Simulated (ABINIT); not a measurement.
# Geometry relaxation of TaN (part 1 of 3)

The run: geometry relaxation of TaN (P-6m2, 2 atoms in the cell). Method and program: Kohn-Sham DFT of a periodic cell, LDA, JTH PAW LDA v2.0, no spin polarisation (ABINIT 10.8.3).

The structure derives from an entry of the Crystallography Open Database.

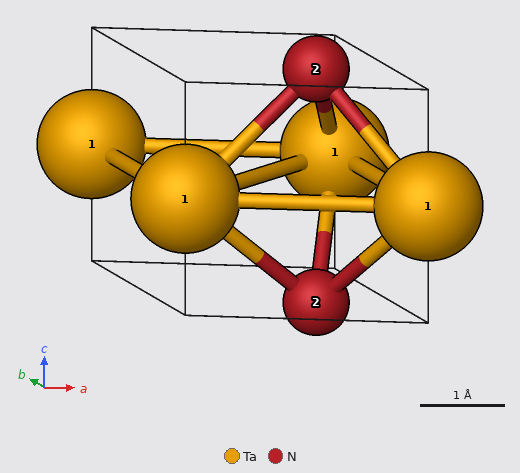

Fig. 1: The structure as given in the input (ball-and-stick view of the cell of the calculation, seen slightly off an axis; atoms are numbered from 1 in the order of the input). An atom can appear more than once, as a periodic image. Near neighbours in the periodic cell (some may lie outside the picture): Ta has 6 N at 2.23 Å and 8 Ta at 2.88 to 2.94 Å; N has 6 Ta at 2.23 Å.

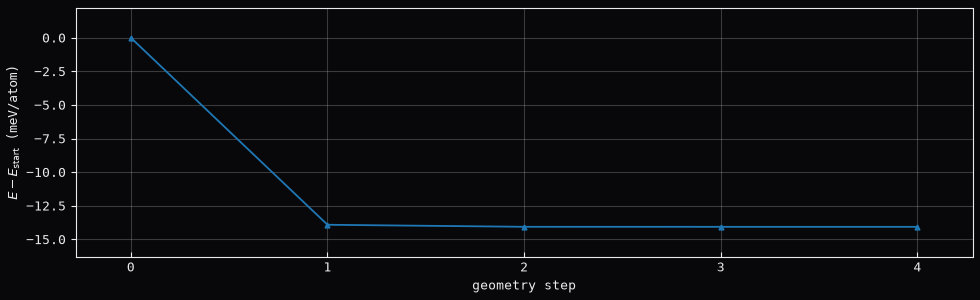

Fig. 2: Progress of the relaxation, step by step (steps are counted from 0).

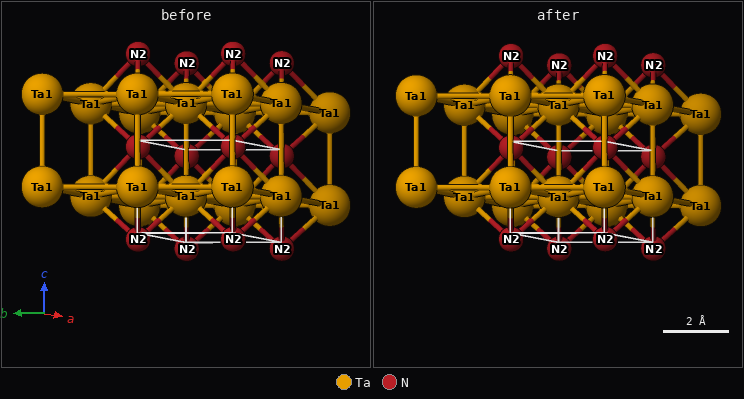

Fig. 3: Before (left) and after (right) the relaxation, at one scale (ball-and-stick view of the cell of the calculation, repeated 2 × 2 × 2, seen at an oblique angle). The atoms keep their places relative to the cell (all moves are under 0.005 Å). Cell: a = b 2.938 → 2.905 Å (−1.1 %), c 2.883 → 2.849 Å (−1.2 %). Volume −3.4 %. Distances before and after: Ta1–Ta1 2.883 → 2.849 Å, Ta1–N2 2.226 → 2.201 Å. The space group stays P-6m2 (No. 187). Over 4 geometry steps the energy falls by 14.1 meV per atom. All forces vanish by symmetry, so only the cell relaxes. (Atoms are counted from 1 in the order of the input.)

The input and output of the run follow.

The input
```
# Pseudopotentials
pp_dirpath "./"
pseudos "Ta.LDA_PW-JTH.xml, N.LDA_PW-JTH.xml"

# Structure
acell 2.938 2.938 2.883 Angstrom
rprim
     1.0000000000     0.0000000000     0.0000000000
    -0.5000000000     0.8660254038     0.0000000000
     0.0000000000     0.0000000000     1.0000000000
ntypat 2
znucl 73 7
natom 2
typat 1 2
xred
     0.0000000000     0.0000000000     0.5000000000
     0.6666666667     0.3333333333     0.0000000000
chkprim 0
chksymtnons 0
tolsym 1.0e-6

# Plane-wave basis
ecut 707.496042 eV
pawecutdg 48.0

# k points
kptopt 1
ngkpt 10 10 9
nshiftk 1
shiftk 0.0 0.0 0.0

# Exchange and correlation
ixc 7

# Bands and occupations
nband 13
occopt 3
tsmear 0.05 eV

# SCF cycle
nstep 100
tolvrs 1.0e-9

# Output
iomode 3
prtwf 0
prtden 0
prteig 0
prtebands 0
enunit 2

# Relaxation
ionmov 2
ntime 60
tolmxf 0.0001
optcell 2
dilatmx 1.08
ecutsm 0.5
```

Launched with:
```bash
abinit run.abi > log 2>&1
```

What the program printed
```
.Version 10.8.3 of ABINIT
 Symmetries : space group P-6 m 2 (#187); Bravais hP (primitive hexag.)
================================================================================
 Values of the parameters that define the memory need of the present run
     intxc =       0    ionmov =       2      iscf =      17    lmnmax =      18
     lnmax =       6     mgfft =      30  mpssoang =       3    mqgrid =    3001
     natom =       2  nloc_mem =       2    nspden =       1   nspinor =       1
    nsppol =       1      nsym =      12    n1xccc =       1    ntypat =       2
    occopt =       3   xclevel =       1
       mpw =        1172          nfft =       27000          nkpt =          70
 PAW method is used; the additional fine FFT grid is defined by:
   mgfftf=        40    nfftf =     64000
================================================================================
================================================================================

--------------------------------------------------------------------------------
------------- Echo of variables that govern the present computation ------------
--------------------------------------------------------------------------------
 -outvars: echo values of preprocessed input variables --------
            acell      5.5520153579E+00  5.5520153579E+00  5.4480804210E+00 Bohr
              amu      1.80947900E+02  1.40067400E+01
          chkprim           0
      chksymtnons           0
          dilatmx      1.08000000E+00
             ecut      2.60000000E+01 Hartree
           ecutsm      5.00000000E-01 Hartree
           enunit           2
           ionmov           2
                       outvar_i_n : Printing only first  50 k-points.
              ixc           7
                       outvar_i_n : Printing only first  50 k-points.
         kptrlatt       10    0    0      0   10    0      0    0    9
          kptrlen      4.90327238E+01
            natom           2
            nband          13
            ngfft          30      30      30
          ngfftdg          40      40      40
             nkpt          70
            nstep         100
             nsym          12
            ntime          60
           ntypat           2
                       prtocc : prtvol=0, do not print more k-points.
           occopt           3
          optcell           2
        pawecutdg      4.80000000E+01 Hartree
           prtden           0
        prtebands           0
           prteig           0
            prtwf           0
            rprim      1.0000000000E+00  0.0000000000E+00  0.0000000000E+00
                      -5.0000000000E-01  8.6602540380E-01  0.0000000000E+00
                       0.0000000000E+00  0.0000000000E+00  1.0000000000E+00
          spgroup         187
           tolmxf      1.00000000E-04
           tolsym      1.00000000E-06
           tolvrs      1.00000000E-09
           tsmear      1.83746611E-03 Hartree
            typat      1  2
           useylm           1
                       outvars : Printing only first  50 k-points.
           xangst      0.0000000000E+00  0.0000000000E+00  1.4415000000E+00
                       1.4690000000E+00  8.4812754545E-01  0.0000000000E+00
            xcart      0.0000000000E+00  0.0000000000E+00  2.7240402105E+00
                       2.7760076790E+00  1.6027287807E+00  0.0000000000E+00
             xred      0.0000000000E+00  0.0000000000E+00  5.0000000000E-01
                       6.6666666667E-01  3.3333333333E-01  0.0000000000E+00
            znucl       73.00000    7.00000

================================================================================

 chkinp: Checking input parameters for consistency.

================================================================================
== DATASET  1 ==================================================================

--- !DatasetInfo
iteration_state: {dtset: 1, }
dimensions: {natom: 2, nkpt: 70, mband: 13, nsppol: 1, nspinor: 1, nspden: 1, mpw: 1172, }
cutoff_energies: {ecut:  26.0, pawecutdg:  48.0, }
electrons: {nelect:   1.80000000E+01, charge:   0.00000000E+00, occopt:   3.00000000E+00, tsmear:   1.83746611E-03, }
meta: {optdriver: 0, ionmov: 2, optcell: 2, iscf: 17, paral_kgb: 0, }
...

 Exchange-correlation functional for the present dataset will be:
  LDA: Perdew-Wang 92 LSD fit to Ceperley-Alder data - ixc=7
  J.P.Perdew and Y.Wang, PRB 45, 13244 (1992)

 Real(R)+Recip(G) space primitive vectors, cartesian coordinates (Bohr,Bohr^-1):
 R(1)=  5.5520154  0.0000000  0.0000000  G(1)=  0.1801148  0.1039893  0.0000000
 R(2)= -2.7760077  4.8081863  0.0000000  G(2)=  0.0000000  0.2079786  0.0000000
 R(3)=  0.0000000  0.0000000  5.4480804  G(3)=  0.0000000  0.0000000  0.1835509
 Unit cell volume ucvol=  1.4543718E+02 bohr^3
 Angles (23,13,12)=  9.00000000E+01  9.00000000E+01  1.20000000E+02 degrees

 Coarse grid specifications (used for wave-functions):

 getcut: wavevector=  0.0000  0.0000  0.0000  ngfft=  30  30  30
         ecut(hartree)=     30.326   => boxcut(ratio)=   2.18131

 Fine grid specifications (used for densities):

 getcut: wavevector=  0.0000  0.0000  0.0000  ngfft=  40  40  40
         ecut(hartree)=     55.987   => boxcut(ratio)=   2.13895

--- Pseudopotential description ------------------------------------------------
- pspini: atom type   1  psp file is ./Ta.LDA_PW-JTH.xml
 Pseudopotential format is: paw10
 basis_size (lnmax)=  6 (lmn_size= 18), orbitals=   0   0   1   1   2   2
 Spheres core radius: rc_sph= 2.41973345
 Shapefunction is SIN type: shapef(r)=[sin(pi*r/rshp)/(pi*r/rshp)]**2
 Radius for shape functions =  2.11065461
 Compensation charge density is not taken into account in XC energy/potential

- pspini: atom type   2  psp file is ./N.LDA_PW-JTH.xml
 Pseudopotential format is: paw10
 basis_size (lnmax)=  4 (lmn_size=  8), orbitals=   0   0   1   1
 Spheres core radius: rc_sph= 1.20497474
 Shapefunction is SIN type: shapef(r)=[sin(pi*r/rshp)/(pi*r/rshp)]**2
 Radius for shape functions =  1.00243812
 Compensation charge density is not taken into account in XC energy/potential

   1.41668857E+03                                ecore*ucvol(ha*bohr**3)
--------------------------------------------------------------------------------

================================================================================

=== [ionmov= 2] Broyden-Fletcher-Goldfarb-Shanno method (forces)
================================================================================

--- Iteration: ( 1/60) Internal Cycle: (1/1)
--------------------------------------------------------------------------------

---SELF-CONSISTENT-FIELD CONVERGENCE--------------------------------------------

--- !BeginCycle
iteration_state: {dtset: 1, itime: 1, icycle: 1, }
solver: {iscf: 17, nstep: 100, nline: 4, wfoptalg: 10, }
tolerances: {tolvrs: 1.00E-09, }
...

     iter   Etot(hartree)      deltaE(h)  residm     nres2
 ETOT  1  -65.591731790873    -6.559E+01 1.554E+01 2.036E+01
 ETOT  2  -69.634591460501    -4.043E+00 3.511E-01 1.435E+02
 ETOT  3  -69.469115736596     1.655E-01 8.025E-02 5.169E+01
 ETOT  4  -69.398996745407     7.012E-02 4.091E-02 7.126E+00
 ETOT  5  -69.418449618118    -1.945E-02 2.286E-02 2.083E+01
 ETOT  6  -69.380843281883     3.761E-02 1.042E-02 1.058E+00
 ETOT  7  -69.384708890751    -3.866E-03 4.063E-03 1.503E-02
 ETOT  8  -69.385217622102    -5.087E-04 1.764E-03 3.044E-01
 ETOT  9  -69.384796086360     4.215E-04 3.548E-03 1.864E-03
 ETOT 10  -69.384826579655    -3.049E-05 1.640E-03 4.846E-03
 ETOT 11  -69.384823485043     3.095E-06 2.627E-03 3.311E-03
 ETOT 12  -69.384819420466     4.065E-06 8.809E-04 1.040E-04
 ETOT 13  -69.384819599312    -1.788E-07 1.202E-03 1.723E-04
 ETOT 14  -69.384819583295     1.602E-08 3.625E-04 1.514E-04
 ETOT 15  -69.384819423466     1.598E-07 4.397E-04 2.628E-06
 ETOT 16  -69.384819427311    -3.845E-09 4.367E-04 9.597E-07
 ETOT 17  -69.384819426870     4.410E-10 2.018E-04 7.100E-07
 ETOT 18  -69.384819426094     7.767E-10 4.668E-04 1.008E-07
 ETOT 19  -69.384819425895     1.987E-10 1.660E-04 1.491E-08
 ETOT 20  -69.384819425882     1.283E-11 5.080E-04 1.557E-08
 ETOT 21  -69.384819425873     9.109E-12 1.557E-04 5.147E-10

 At SCF step   21       nres2   =  5.15E-10 < tolvrs=  1.00E-09 =>converged.

 Cartesian components of stress tensor (hartree/bohr^3)
  sigma(1 1)=  3.90699729E-04  sigma(3 2)=  0.00000000E+00
  sigma(2 2)=  3.90699727E-04  sigma(3 1)=  0.00000000E+00
  sigma(3 3)=  4.51290284E-04  sigma(2 1)=  0.00000000E+00

--- !ResultsGS
iteration_state: {dtset: 1, itime: 1, icycle: 1, }
comment   : Summary of ground state results
lattice_vectors:
- [  5.5520154,   0.0000000,   0.0000000, ]
- [ -2.7760077,   4.8081863,   0.0000000, ]
- [  0.0000000,   0.0000000,   5.4480804, ]
lattice_lengths: [   5.55202,    5.55202,    5.44808, ]
lattice_angles: [ 90.000,  90.000, 120.000, ] # degrees, (23, 13, 12)
lattice_volume:   1.4543718E+02
convergence: {deltae:  9.109E-12, res2:  5.147E-10, residm:  1.557E-04, diffor: null, }
etotal    :  -6.93848194E+01
entropy   :   0.00000000E+00
fermie    :   1.80011014E-01
cartesian_stress_tensor: # hartree/bohr^3
- [  3.90699729E-04,   0.00000000E+00,   0.00000000E+00, ]
- [  0.00000000E+00,   3.90699727E-04,   0.00000000E+00, ]
- [  0.00000000E+00,   0.00000000E+00,   4.51290284E-04, ]
pressure_GPa:  -1.2089E+01
xred      :
- [  0.0000E+00,   0.0000E+00,   5.0000E-01, Ta]
- [  6.6667E-01,   3.3333E-01,   0.0000E+00,  N]
cartesian_forces: # hartree/bohr
- [  1.93994076E-28,   1.12002532E-28,  -0.00000000E+00, ]
- [ -1.93994076E-28,  -1.12002532E-28,  -0.00000000E+00, ]
force_length_stats: {min:   2.24005064E-28, max:   2.24005064E-28, mean:   2.24005064E-28, }
...

 Integrated electronic density in atomic spheres:
 ------------------------------------------------
 Atom  Sphere_radius  Integrated_density
    1        2.41973         10.76765169
    2        1.20497          2.55147422

---OUTPUT-----------------------------------------------------------------------

 Cartesian coordinates (xcart) [bohr]
  0.00000000000000E+00  0.00000000000000E+00  2.72404021049607E+00
  2.77600767895853E+00  1.60272878074798E+00  0.00000000000000E+00
 Reduced coordinates (xred)
  0.00000000000000E+00  0.00000000000000E+00  5.00000000000000E-01
  6.66666666666667E-01  3.33333333333333E-01  0.00000000000000E+00
 Cartesian forces (fcart) [Ha/bohr]; max,rms= 1.93994E-28 1.29329E-28 (free atoms)
  1.93994075993664E-28  1.12002531994122E-28 -0.00000000000000E+00
 -1.93994075993664E-28 -1.12002531994122E-28 -0.00000000000000E+00
 Gradient of E wrt nuclear positions in reduced coordinates (gred)
 -1.07705808926175E-27  3.93460534086720E-44 -0.00000000000000E+00
  1.07705808926175E-27 -3.93460534086720E-44  0.00000000000000E+00
 Scale of Primitive Cell (acell) [bohr]
  5.55201535791706E+00  5.55201535791706E+00  5.44808042099214E+00
 Real space primitive translations (rprimd) [bohr]
  5.55201535791706E+00  0.00000000000000E+00  0.00000000000000E+00
 -2.77600767895853E+00  4.80818634224393E+00  0.00000000000000E+00
  0.00000000000000E+00  0.00000000000000E+00  5.44808042099214E+00
 Unitary Cell Volume (ucvol) [Bohr^3]=  1.45437184666025E+02
 Angles (23,13,12)= [degrees]
  9.00000000000000E+01  9.00000000000000E+01  1.19999999999554E+02
 Lengths [Bohr]
  5.55201535791706E+00  5.55201535799189E+00  5.44808042099214E+00
 Stress tensor in cartesian coordinates (strten) [Ha/bohr^3]
  3.90699729110405E-04  0.00000000000000E+00  0.00000000000000E+00
  0.00000000000000E+00  3.90699726689397E-04  0.00000000000000E+00
  0.00000000000000E+00  0.00000000000000E+00  4.51290284429265E-04
 Total energy (etotal) [Ha]= -6.93848194258729E+01

--- Iteration: ( 2/60) Internal Cycle: (1/1)
--------------------------------------------------------------------------------

---SELF-CONSISTENT-FIELD CONVERGENCE--------------------------------------------

--- !BeginCycle
iteration_state: {dtset: 1, itime: 2, icycle: 1, }
solver: {iscf: 17, nstep: 100, nline: 4, wfoptalg: 10, }
tolerances: {tolvrs: 1.00E-09, }
...

     iter   Etot(hartree)      deltaE(h)  residm     nres2
 ETOT  1  -69.387528267985    -6.939E+01 2.645E+04 2.676E+00
 ETOT  2  -69.385868279270     1.660E-03 8.331E+00 6.873E-02
 ETOT  3  -69.385838305861     2.997E-05 1.055E+00 1.112E-02
 ETOT  4  -69.385845657345    -7.351E-06 1.175E-01 2.873E-03
 ETOT  5  -69.385841739751     3.918E-06 1.432E-02 9.738E-05
 ETOT  6  -69.385842096818    -3.571E-07 3.513E-03 4.654E-05
 ETOT  7  -69.385842059924     3.689E-08 7.851E-04 1.222E-05
 ETOT  8  -69.385842048477     1.145E-08 2.267E-05 2.388E-07
 ETOT  9  -69.385842048351     1.258E-10 6.183E-06 1.152E-07
 ETOT 10  -69.385842048237     1.133E-10 6.174E-06 2.275E-09
 ETOT 11  -69.385842048246    -8.328E-12 5.729E-06 5.181E-09
 ETOT 12  -69.385842048240     5.386E-12 5.618E-06 8.353E-11

 At SCF step   12       nres2   =  8.35E-11 < tolvrs=  1.00E-09 =>converged.

 Cartesian components of stress tensor (hartree/bohr^3)
  sigma(1 1)= -3.04312649E-05  sigma(3 2)=  0.00000000E+00
  sigma(2 2)= -3.04312675E-05  sigma(3 1)=  0.00000000E+00
  sigma(3 3)= -6.56845218E-05  sigma(2 1)=  0.00000000E+00

--- !ResultsGS
iteration_state: {dtset: 1, itime: 2, icycle: 1, }
comment   : Summary of ground state results
lattice_vectors:
- [  5.4869402,   0.0000000,   0.0000000, ]
- [ -2.7434701,   4.7518296,   0.0000000, ]
- [  0.0000000,   0.0000000,   5.3743204, ]
lattice_lengths: [   5.48694,    5.48694,    5.37432, ]
lattice_angles: [ 90.000,  90.000, 120.000, ] # degrees, (23, 13, 12)
lattice_volume:   1.4012468E+02
convergence: {deltae:  5.386E-12, res2:  8.353E-11, residm:  5.618E-06, diffor: null, }
etotal    :  -6.93858420E+01
entropy   :   0.00000000E+00
fermie    :   1.90060021E-01
cartesian_stress_tensor: # hartree/bohr^3
- [ -3.04312649E-05,   0.00000000E+00,   0.00000000E+00, ]
- [  0.00000000E+00,  -3.04312675E-05,   0.00000000E+00, ]
- [  0.00000000E+00,   0.00000000E+00,  -6.56845218E-05, ]
pressure_GPa:   1.2410E+00
xred      :
- [  4.6588E-29,   2.3294E-29,   5.0000E-01, Ta]
- [  6.6667E-01,   3.3333E-01,   0.0000E+00,  N]
cartesian_forces: # hartree/bohr
- [  3.92589693E-28,   2.26661765E-28,  -0.00000000E+00, ]
- [ -3.92589693E-28,  -2.26661765E-28,  -0.00000000E+00, ]
force_length_stats: {min:   4.53323529E-28, max:   4.53323529E-28, mean:   4.53323529E-28, }
...

 Integrated electronic density in atomic spheres:
 ------------------------------------------------
 Atom  Sphere_radius  Integrated_density
    1        2.41973         10.87471406
    2        1.20497          2.55606134

---OUTPUT-----------------------------------------------------------------------
```

Run time: a run of the LDA cell relaxation behind this (2 atoms in its input) took 2.5 min (wall time) on one thread of Arm Neoverse V1. The host was shared with other jobs, which can slow a run.
